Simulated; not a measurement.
System: a (001) slab cut from CoPdO2 (R-3m), unrelaxed, ended by Pd above and O below, 8 atoms in the cell.

```
O Co Pd
1.0
     2.81493    0.00000    0.00000
    -1.40747    2.43780    0.00000
     0.00000    0.00000   24.76448
O Co Pd
4 2 2
Direct
  0.00000 0.00000 0.30285
  0.66667 0.33333 0.37984
  0.66667 0.33333 0.54005
  0.33333 0.66667 0.61704
  0.33333 0.66667 0.34135
  0.00000 0.00000 0.57855
  0.66667 0.33333 0.45995
  0.33333 0.66667 0.69715
```

Method: DFT PBEsol, scalar-relativistic, plane waves, PAW, no spin polarisation, 12×12×1 k mesh.

What does the potential across the slab give for the work function?

The work function is 4.65 eV at the right face and 7.63 eV at the left. The vacuum level is 2.98 eV higher at the left than at the right, so the slab carries a dipole along its normal; the ramp in the vacuum, at or near the edge of the plot, is the dipole correction that keeps each side flat. The outermost atoms are 9.8 Å apart, which leaves 15.0 Å of vacuum in a cell 24.8 Å high.

The run has no spin polarisation, so a magnetic state may lie lower. The atoms aren't at rest in this cell (largest force 1.2 eV/Å), so the relaxed material can differ.

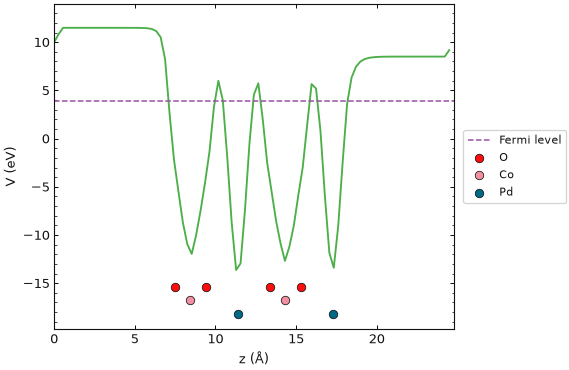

Plane-averaged electrostatic potential energy of an electron across the slab; circles at the bottom mark the heights of the atoms.

Time and hardware: the PBEsol single point behind this (8 atoms in its input) needed 30 s on one thread of Intel Xeon at 2.7 GHz, with a peak memory of 0.48 GiB. Command: `dft run input.yaml --threads 1 --pin off --max-ram 2560MiB --backend cpu --events-out ev --progress --plain --runs-dir out`. The host was shared, so the time is rough. The program was a development build.
